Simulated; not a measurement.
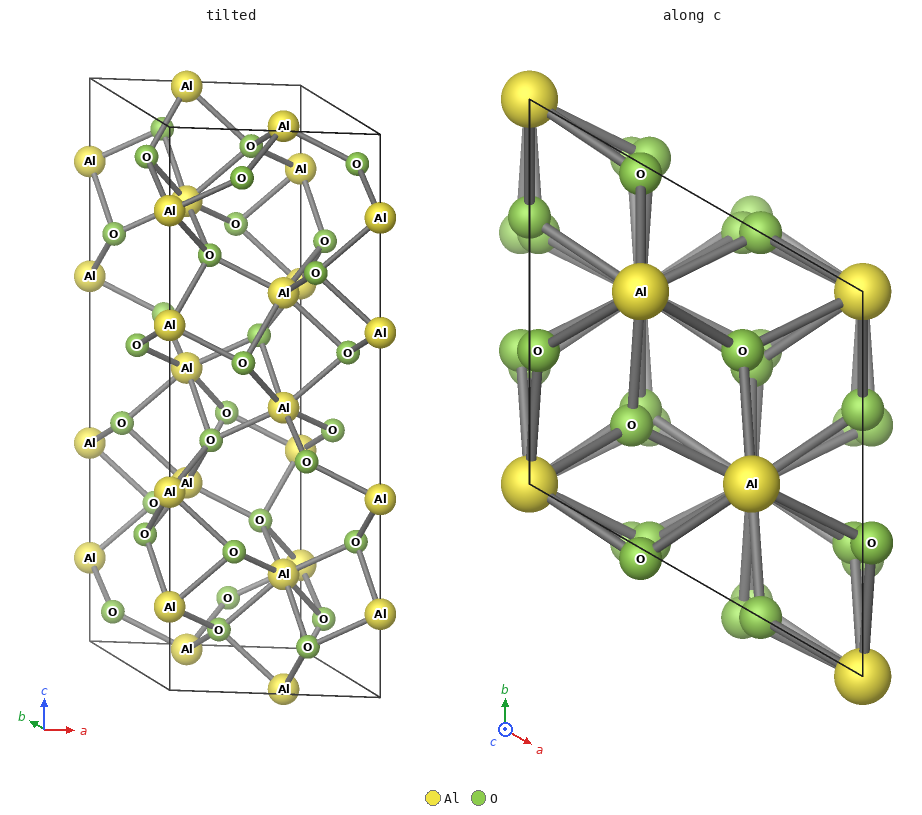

This ball-and-stick model is shown slightly off an axis and along the c axis. The edges of the conventional unit cell are marked.

Al2O3, corundum, space group R-3c (No. 167), a = 4.759 Å, b = 4.759 Å, c = 12.995 Å, α = 90.00°, β = 90.00°, γ = 120.00°. The model was built from a structure listed in the Materials Project. Earlier steps of the study, as a rule a relaxation of our own, may have changed the cell and positions, so they can lie some per cent off the listed ones. The program was used for an electronic-structure calculation on it.

This one geometry was computed with an electronic-structure code (DFT, plane waves, PAW) at four levels of theory: r2SCAN, PBE, HSE06 and PBE0. It was relaxed beforehand with r2SCAN.

Q: Which level gives the highest pressure at this volume, and what does that say about its equilibrium volume?

A: Highest: PBE (7.6 GPa), which points to the largest equilibrium volume. Lowest, with the smallest volume: HSE06 (-1.0 GPa) and PBE0 (-1.0 GPa). Levels within 0.5 GPa of each other can't be told apart.

Q: How does the band gap change with the level of theory?

A: PBE: a gap of 6.24 eV, direct; r2SCAN: a gap of 7.14 eV, direct; HSE06: a gap of 8.11 eV, direct; PBE0: a gap of 8.86 eV, direct.

Q: Collect the results in a table.

A:
| level | cutoff (eV) | k-mesh of the run's cell | gap (eV) | pressure (GPa) |
| --- | --- | --- | --- | --- |
| r2SCAN | 500 | 6×6×6 | 7.14 | 0.0 |
| PBE | 420 | 6×6×6 | 6.24 | 7.6 |
| HSE06 | 420 | 4×4×4 | 8.11 | -1.0 |
| PBE0 | 420 | 4×4×4 | 8.86 | -1.0 |

Gaps are taken on the k-mesh, the band path or extra points of each run.

Wall-clock times with 10 atoms in the input: PBE band structure, 2.7 s; r2SCAN single point, 4.3 s; PBE0 single point, 44 s; HSE06 single point, 44 s. They ran on 4 threads of Arm Neoverse V2. Launch command: `dft run input.yaml --threads 4 --pin off --max-ram 6451MiB --backend cpu --events-out ev --progress --plain --runs-dir out`. This isn't a like-for-like benchmark. The hosts were shared with other jobs. The program was a development build.
